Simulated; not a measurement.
System: In₂O₃, space group R-3c (No. 167).

Structure:
```
CELL_PARAMETERS angstrom
2.75394 1.58999 4.85342
-2.75394 1.58999 4.85342
0.00000 -3.17997 4.85342
ATOMIC_POSITIONS crystal
In 0.35707 0.35707 0.35707
In 0.14293 0.14293 0.14293
In 0.64293 0.64293 0.64293
In 0.85707 0.85707 0.85707
O 0.54657 0.95343 0.25000
O 0.25000 0.54657 0.95343
O 0.95343 0.25000 0.54657
O 0.45343 0.04657 0.75000
O 0.75000 0.45343 0.04657
O 0.04657 0.75000 0.45343
```

Method: biaxial strain in the xy plane and strain along z of a crystal, fractional coordinates fixed, by plane-wave density functional theory with PAW datasets, free energies less that of the undisturbed cell. Level: r2SCAN, no spin polarisation.

- wave cutoff: 500 eV
- k mesh: 6×6×6
- occupations: Gaussian
- smearing width: 0.05 eV
- k shift: (0, 0, 0) (mesh steps)
- start: relaxed

What does the calculation give for the map of the energy change over strain zz and strain xx = yy? The grid: strain zz −0.05, −0.025, 0, 0.025, 0.05 ; strain xx = yy −0.05, −0.025, 0, 0.025, 0.05.

At the origin the energy is lower than all eight neighbouring grid points, so a minimum lies at or close to the given structure. The energy change is least, 0 meV/atom, at strain zz of 0 and strain xx = yy of 0, and largest, 196 meV/atom, at strain zz of −0.05 and strain xx = yy of −0.05. Near the origin the softest direction lies along strain zz, turned by about 17° so that strain xx = yy takes the opposite sign; the curvature across the valley is 4.9 times that along it.

Energy change (meV/atom); rows strain xx = yy, columns strain zz:
|  | −0.05 | −0.025 | 0 | 0.025 | 0.05 |
| --- | --- | --- | --- | --- | --- |
| −0.05 | 196 | 141 | 105 | 85 | 80 |
| −0.025 | 81 | 45 | 25 | 19 | 27 |
| 0 | 29 | 7 | 0 | 6 | 25 |
| 0.025 | 28 | 18 | 21 | 37 | 64 |
| 0.05 | 69 | 68 | 80 | 103 | 136 |

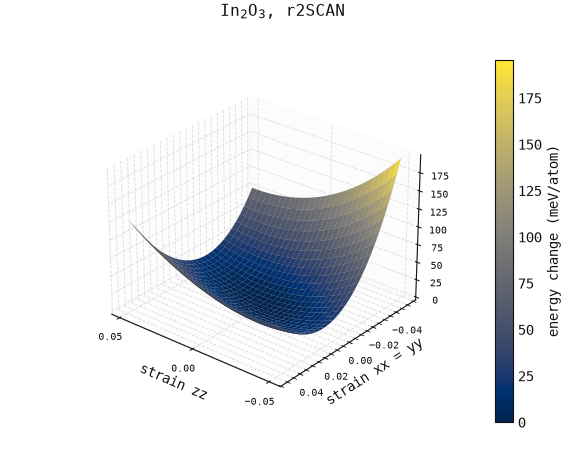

Time and hardware: 25 of the runs behind this (r2SCAN single point; inputs of 10 atoms) needed 3.6 to 12 s of wall time each (median 4.2 s), on 2 threads of AMD EPYC 9R45 (Zen 5) or Intel Xeon Platinum 8488C (Sapphire Rapids). Launch command: `dft run input.yaml --threads 2 --pin off --max-ram 5120MiB --backend cpu --events-out ev --progress --plain --runs-dir out`. The hosts were shared, and the program was a development build.
